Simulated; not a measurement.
# Nudged elastic band, with input and output: W₄HS₈ (part 3 of 3)

W₄HS₈ (defect cell, 13 atoms in the cell); DFT PBE, scalar-relativistic, plane waves, PAW, spin-polarised; cutoff 420 eV, 3×3×3 k-mesh, Gaussian smearing of 0.02 eV, collinear spins. The structure derives from a Materials Project entry. It belongs to a series of runs on one base structure; here: climbing-image band for the jump of H by 1.21 A.

Geometry of the input (Å; fractional positions):
```
3.1877  -5.5213  0.0000
-3.1877  -5.5213  0.0000
0.0000  -3.6809  -7.4744
W  0.5003  0.5004  1.0033
W  0.0033  0.4997  0.9958
W  0.4997  0.0033  0.9958
W  0.0006  0.0006  0.9988
S  0.9051  0.9051  0.7866
S  0.4031  0.9018  0.7887
S  0.9018  0.4032  0.7888
S  0.3972  0.3972  0.7730
S  0.7641  0.7641  0.2071
S  0.2651  0.7655  0.2099
S  0.7654  0.2651  0.2099
S  0.2645  0.2645  0.2073
H  0.3517  0.3516  0.6356
```

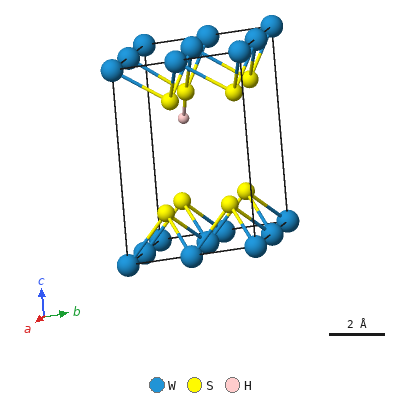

*The input geometry (ball-and-stick view of the cell of the calculation, seen slightly off an axis). An atom can appear more than once, as a periodic image.*

Output, continued
```
  k-point 0 ↑: bands = ["-65.9263", "-65.9172", "-65.8659", "-65.8100", "-30.3867", "-30.3398", "-30.3082", "-30.1942", "-30.1507", "-30.1202", "-30.1077", "-30.1028", "-30.0980", "-30.0939", "-30.0055", "-29.9684", "-6.8343", "-5.3443", "-4.7140", "-4.6893", "-4.6124", "-4.4180", "-4.3981", "-4.3399", "0.6732", "1.5706", "1.5979", "1.6191", "2.5089", "2.8392", "2.8406", "3.5248", "3.5719", "3.7006", "4.5564", "4.6372", "4.6803", "5.0018", "5.2284", "5.2605", "5.6326", "5.8153", "6.0328", "6.3633", "6.4478", "6.6168", "6.6851", "6.7358", "7.0489", "7.1022", "7.1592", "7.6126", "9.6298", "10.6141", "10.8153", "10.8634", "10.9200", "10.9289", "11.0276", "11.0364", "11.2950", "11.3238", "11.6121", "11.8291", "11.9394", "12.1621"]
  k-point 1 ↑: bands = ["-65.9263", "-65.9172", "-65.8659", "-65.8100", "-30.3867", "-30.3398", "-30.3082", "-30.1942", "-30.1507", "-30.1202", "-30.1077", "-30.1028", "-30.0980", "-30.0939", "-30.0055", "-29.9684", "-6.8211", "-5.3701", "-4.7184", "-4.6929", "-4.6158", "-4.4157", "-4.3936", "-4.3346", "0.7055", "1.5707", "1.5878", "1.6912", "2.5203", "2.8460", "2.8491", "3.5050", "3.5520", "3.6706", "4.5412", "4.6339", "4.6767", "4.8840", "5.2282", "5.2593", "5.7070", "5.8007", "5.8938", "6.3644", "6.4495", "6.6232", "6.6942", "6.7449", "7.0191", "7.0721", "7.1267", "7.9265", "9.6231", "10.6177", "10.8192", "10.8665", "10.9205", "10.9315", "11.0249", "11.0308", "11.2839", "11.2930", "11.6306", "11.9267", "12.0611", "12.1557"]
  k-point 2 ↑: bands = ["-65.9256", "-65.9172", "-65.8664", "-65.8102", "-30.3422", "-30.2743", "-30.2575", "-30.1845", "-30.1548", "-30.1540", "-30.1422", "-30.1259", "-30.1038", "-30.0982", "-30.0673", "-29.9781", "-6.4228", "-5.4557", "-5.0560", "-4.7076", "-4.6719", "-4.6009", "-4.3870", "-4.3291", "1.0131", "2.1321", "2.1463", "2.2713", "2.6498", "2.8221", "3.3561", "3.5168", "3.6937", "3.8217", "4.2427", "4.3397", "4.4737", "4.7553", "4.9990", "5.1491", "5.1698", "5.6058", "5.6319", "5.8188", "5.8893", "5.9909", "6.4052", "6.4828", "6.8444", "7.2695", "7.4546", "7.5340", "9.3455", "10.1757", "10.3855", "10.4737", "10.6095", "10.7054", "10.8595", "11.0223", "11.2958", "11.4568", "11.4885", "11.6026", "11.6576", "12.3506"]
  k-point 13 ↓: bands = ["-65.9238", "-65.9199", "-65.8565", "-65.7463", "-30.2803", "-30.2595", "-30.2208", "-30.1872", "-30.1736", "-30.1623", "-30.1262", "-30.1195", "-30.0993", "-30.0556", "-29.9691", "-29.9392", "-5.9215", "-5.5250", "-5.4870", "-4.8976", "-4.6766", "-4.6523", "-4.3416", "-4.1907", "1.5344", "2.4186", "2.6595", "2.7575", "2.8353", "3.2519", "3.3324", "3.4180", "3.5313", "3.8596", "4.0447", "4.0722", "4.1121", "4.4525", "4.5615", "4.6378", "4.7960", "5.5165", "5.6912", "5.7622", "5.8097", "6.2637", "6.5700", "6.6247", "7.1462", "7.1937", "7.2358", "7.8660", "8.7926", "9.8984", "9.9502", "10.0914", "10.5908", "10.7597", "10.7806", "10.8276", "10.9965", "11.0571", "11.2317", "11.9479", "12.3482", "12.4476"]
this run last wrote the band of iteration 6 to [file]
--- NEB band (7 images, 6 band iterations, 504 SCF iterations, 56 more in tests of the images' electronic states and relaxations of end points) ---
  forward barrier  = 0.260405 eV
  backward barrier = 0.260405 eV
  lagrangian_above_aufbau_ev (what the smearing adds, to first order; not taken off the barriers): saddle image -0.000848 eV, end points -0.001753 and -0.001753 eV
  climbing image's point = of an order that was not read
  energies are F+E_penalty+E_count in eV, relative to image 0
  image     s (Å)  Δ vs image 0  max|band force component| (eV/Å)     M (μB)  M_abs (μB)
      0    0.0000      0.000000                                 —    +0.1111      0.1268
      1    0.2389      0.028665                          1.374e-2    +0.1111      0.1333
      2    0.4778      0.134910                          7.667e-3    +0.1108      0.1327
  *   3    0.7167      0.260405                          1.865e-3    +0.3333      0.3849
      4    0.9554      0.135042                          7.674e-3    +0.1108      0.1327
      5    1.1941      0.028767                          1.374e-2    +0.1111      0.1333
      6    1.4327     -0.000000                                 —    +0.1111      0.1268
  climbing-image geometry (image 3):
  cell:  # Å, volume = 263.1102 Å³
    - [3.187747326, -5.5213403304, 0.0]
    - [-3.187747326, -5.5213403304, 0.0]
    - [0.0, -3.6808935536, -7.4744493696]
  atoms:
    - { symbol: W, position: [0.504405631321515, 0.49527827577750194, 0.9959062137571143] }
    - { symbol: W, position: [0.00027255499752831813, 0.5009049497345682, 0.9985454354305371] }
    - { symbol: W, position: [0.5015163087269231, -9.324998075566082e-5, 0.9947470159400976] }
    - { symbol: W, position: [0.003825715876487501, -9.291346477591222e-5, 0.9947465910476241] }
    - { symbol: S, position: [0.9054306915635886, 0.9035995689931413, 0.7855347524761332] }
    - { symbol: S, position: [0.4082885060187911, 0.8977873374120776, 0.7856319879673975] }
    - { symbol: S, position: [0.927736478158669, 0.39854149164144576, 0.7787535900716018] }
    - { symbol: S, position: [0.39496480655431515, 0.39854138967691116, 0.7787550137381598] }
    - { symbol: S, position: [0.7631104520829318, 0.7666643012680613, 0.20711074248650035] }
    - { symbol: S, position: [0.2680558564413139, 0.7585690813926146, 0.2053144009256725] }
    - { symbol: S, position: [0.765440433164035, 0.2629230236365406, 0.2059146578575233] }
    - { symbol: S, position: [0.26571708070772154, 0.2629232382017714, 0.2059149974703636] }
    - { symbol: H, position: [0.2299716785861795, 0.37639859376089746, 0.6636547318312754] }
```

The last band as extended XYZ (Å, eV, eV/Å)
```
13
Lattice="3.1877 -5.5213 0.0000 -3.1877 -5.5213 0.0000 0.0000 -3.6809 -7.4744" Properties=species:S:1:pos:R:3:forces:R:3 image=0 energy=-48779.84036
W    -0.0002   -9.2183   -7.4993    0.0010   0.0034   0.0035
W    -1.5824   -6.4427   -7.4428   -0.0091   0.0011  -0.0064
W     1.5823   -6.4428   -7.4428    0.0098   0.0017  -0.0066
W     0.0000   -3.6827   -7.4655   -0.0003   0.0026   0.0025
S     0.0000  -12.8900   -5.8796    0.0001  -0.0021  -0.0005
S    -1.5897  -10.1085   -5.8953   -0.0013  -0.0033   0.0006
S     1.5894  -10.1084   -5.8955    0.0020  -0.0032   0.0018
S     0.0001   -7.2312   -5.7779   -0.0010  -0.0023   0.0059
S     0.0000   -9.1998   -1.5482   -0.0002  -0.0001  -0.0004
S    -1.5950   -6.4627   -1.5686    0.0004   0.0011  -0.0014
S     1.5949   -6.4626   -1.5685   -0.0012   0.0007  -0.0012
S     0.0000   -3.6837   -1.5496   -0.0001  -0.0012   0.0031
H     0.0003   -6.2228   -4.7505   -0.0002   0.0016  -0.0011
13
Lattice="3.1877 -5.5213 0.0000 -3.1877 -5.5213 0.0000 0.0000 -3.6809 -7.4744" Properties=species:S:1:pos:R:3:forces:R:3 image=1 energy=-48779.81170
W     0.0158   -9.2129   -7.4862   -0.0181  -0.0049  -0.0279
W    -1.5850   -6.4431   -7.4503   -0.0052   0.0149   0.0050
W     1.5883   -6.4411   -7.4301   -0.0077   0.0106  -0.0163
W     0.0123   -3.6822   -7.4567   -0.0128   0.0145  -0.0161
S     0.0085  -12.8901   -5.8738   -0.0102   0.0113  -0.0015
S    -1.5707  -10.1025   -5.8867   -0.0249   0.0087  -0.0072
S     1.6055  -10.1153   -5.8894   -0.0349   0.0361  -0.0210
S    -0.0145   -7.2073   -5.7658   -0.0096   0.0081   0.0176
S    -0.0031   -9.2042   -1.5456   -0.0032   0.0208   0.0004
S    -1.5772   -6.4596   -1.5560   -0.0257  -0.0038  -0.0181
S     1.6057   -6.4570   -1.5623   -0.0070  -0.0002  -0.0177
S     0.0086   -3.6834   -1.5406   -0.0112   0.0153  -0.0055
H    -0.1831   -6.1044   -4.8406    0.1704  -0.1314   0.1082
13
Lattice="3.1877 -5.5213 0.0000 -3.1877 -5.5213 0.0000 0.0000 -3.6809 -7.4744" Properties=species:S:1:pos:R:3:forces:R:3 image=2 energy=-48779.70545
W     0.0275   -9.2005   -7.4598   -0.0212  -0.0105  -0.0432
W    -1.5901   -6.4456   -7.4590   -0.0051   0.0238   0.0089
W     1.5936   -6.4388   -7.4277   -0.0316   0.0082   0.0138
W     0.0189   -3.6828   -7.4444    0.0007   0.0345  -0.0311
S     0.0109  -12.8874   -5.8708   -0.0054   0.0129   0.0034
S    -1.5604  -10.1036   -5.8758   -0.0233   0.0295  -0.0070
S     1.6359  -10.1417   -5.8666   -0.1659   0.1688  -0.1310
S    -0.0194   -7.1982   -5.7726   -0.0481   0.1807   0.1462
S    -0.0064   -9.2101   -1.5462   -0.0048   0.0317   0.0047
S    -1.5623   -6.4454   -1.5407   -0.0170  -0.0292  -0.0183
S     1.6073   -6.4471   -1.5484   -0.0026  -0.0006  -0.0302
S     0.0124   -3.6834   -1.5362   -0.0100   0.0162   0.0082
H    -0.3447   -5.9652   -4.9359    0.3344  -0.4661   0.0753
13
Lattice="3.1877 -5.5213 0.0000 -3.1877 -5.5213 0.0000 0.0000 -3.6809 -7.4744" Properties=species:S:1:pos:R:3:forces:R:3 image=3 energy=-48779.57996
W     0.0291   -9.1854   -7.4439    0.0009   0.0005  -0.0006
W    -1.5959   -6.4427   -7.4636   -0.0015  -0.0009   0.0001
W     1.5990   -6.4301   -7.4352    0.0010  -0.0001  -0.0019
W     0.0125   -3.6822   -7.4352    0.0004   0.0009  -0.0019
S     0.0058  -12.8797   -5.8714    0.0006   0.0004  -0.0003
S    -1.5604  -10.1031   -5.8722    0.0011   0.0006  -0.0002
S     1.6869  -10.1893   -5.8208   -0.0012  -0.0003   0.0018
S    -0.0114   -7.2477   -5.8208   -0.0009  -0.0009   0.0018
S    -0.0113   -9.2088   -1.5480    0.0007   0.0004  -0.0011
S    -1.5636   -6.4241   -1.5346   -0.0003  -0.0002   0.0001
S     1.6019   -6.4359   -1.5391   -0.0002  -0.0009   0.0003
S     0.0089   -3.6768   -1.5391   -0.0009   0.0002   0.0004
H    -0.4668   -5.7908   -4.9605    0.0002   0.0002   0.0014
13
Lattice="3.1877 -5.5213 0.0000 -3.1877 -5.5213 0.0000 0.0000 -3.6809 -7.4744" Properties=species:S:1:pos:R:3:forces:R:3 image=4 energy=-48779.70532
W     0.0153   -9.1792   -7.4598   -0.0196  -0.0131  -0.0431
W    -1.5954   -6.4362   -7.4590    0.0181  -0.0163   0.0089
W     1.6017   -6.4243   -7.4444    0.0302  -0.0166  -0.0311
W     0.0022   -3.6825   -7.4277   -0.0087  -0.0314   0.0138
S     0.0017  -12.8715   -5.8708    0.0084  -0.0111   0.0034
S    -1.5608  -10.1029   -5.8758    0.0139  -0.0350  -0.0069
S     1.7259  -10.2210   -5.7726    0.1327  -0.1322   0.1462
S     0.0043   -7.3157   -5.8666    0.0632  -0.2282  -0.1310
S    -0.0101   -9.2038   -1.5462    0.0250  -0.0200   0.0048
S    -1.5814   -6.4123   -1.5407   -0.0338  -0.0001  -0.0182
S     1.5979   -6.4296   -1.5362    0.0090  -0.0168   0.0082
S     0.0019   -3.6664   -1.5484   -0.0018  -0.0020  -0.0301
H    -0.5567   -5.5981   -4.9360   -0.2367   0.5228   0.0752
13
Lattice="3.1877 -5.5213 0.0000 -3.1877 -5.5213 0.0000 0.0000 -3.6809 -7.4744" Properties=species:S:1:pos:R:3:forces:R:3 image=5 energy=-48779.81159
W    -0.0013   -9.1832   -7.4862   -0.0133  -0.0133  -0.0279
W    -1.5908   -6.4330   -7.4503    0.0103  -0.0119   0.0051
W     1.5989   -6.4302   -7.4567    0.0062  -0.0184  -0.0161
W    -0.0024   -3.6859   -7.4301    0.0053  -0.0120  -0.0163
S    -0.0018  -12.8722   -5.8738    0.0047  -0.0144  -0.0015
S    -1.5649  -10.1123   -5.8867   -0.0050  -0.0259  -0.0072
S     1.7204  -10.2123   -5.7658    0.0023  -0.0125   0.0177
S     0.0120   -7.3552   -5.8894    0.0139  -0.0484  -0.0210
S    -0.0033   -9.2038   -1.5456    0.0164  -0.0132   0.0005
S    -1.6011   -6.4180   -1.5560   -0.0161  -0.0203  -0.0182
S     1.5961   -6.4328   -1.5405    0.0077  -0.0174  -0.0056
S    -0.0074   -3.6629   -1.5623   -0.0037  -0.0060  -0.0177
H    -0.5964   -5.3887   -4.8408   -0.0288   0.2137   0.1083
13
Lattice="3.1877 -5.5213 0.0000 -3.1877 -5.5213 0.0000 0.0000 -3.6809 -7.4744" Properties=species:S:1:pos:R:3:forces:R:3 image=6 energy=-48779.84036
W    -0.0139   -9.1940   -7.4993    0.0025  -0.0026   0.0035
W    -1.5891   -6.4310   -7.4428   -0.0035  -0.0093  -0.0066
W     1.5924   -6.4407   -7.4655    0.0024  -0.0011   0.0025
W    -0.0067   -3.6903   -7.4428    0.0055   0.0073  -0.0064
S    -0.0059  -12.8797   -5.8796   -0.0019   0.0010  -0.0005
S    -1.5794  -10.1256   -5.8955   -0.0038  -0.0002   0.0018
S     1.7069  -10.1878   -5.7779   -0.0015   0.0020   0.0060
S     0.0100   -7.3724   -5.8953   -0.0022   0.0028   0.0006
S     0.0021   -9.2035   -1.5482    0.0001   0.0002  -0.0004
S    -1.6126   -6.4319   -1.5685    0.0012   0.0007  -0.0011
S     1.5915   -6.4401   -1.5496   -0.0010   0.0007   0.0031
S    -0.0178   -3.6693   -1.5686    0.0007  -0.0008  -0.0014
H    -0.6076   -5.1709   -4.7505    0.0015  -0.0006  -0.0011
```

Results in brief

```tsv
quantity	value
outcome	converged
highest image above the start	0.260 eV
highest image above the end	0.260 eV
electrons treated	105
wall time	8.9 min (CPU time 29 min)
peak memory	2.2 GiB
```

Warnings of the run: the magnetisation did not meet its threshold. Spin–orbit coupling is left out, which matters for W. The order of the saddle point was not checked.

Hardware used: 4 threads of Intel Xeon Platinum 8488C (Sapphire Rapids). The host was shared, and the program was a development build.
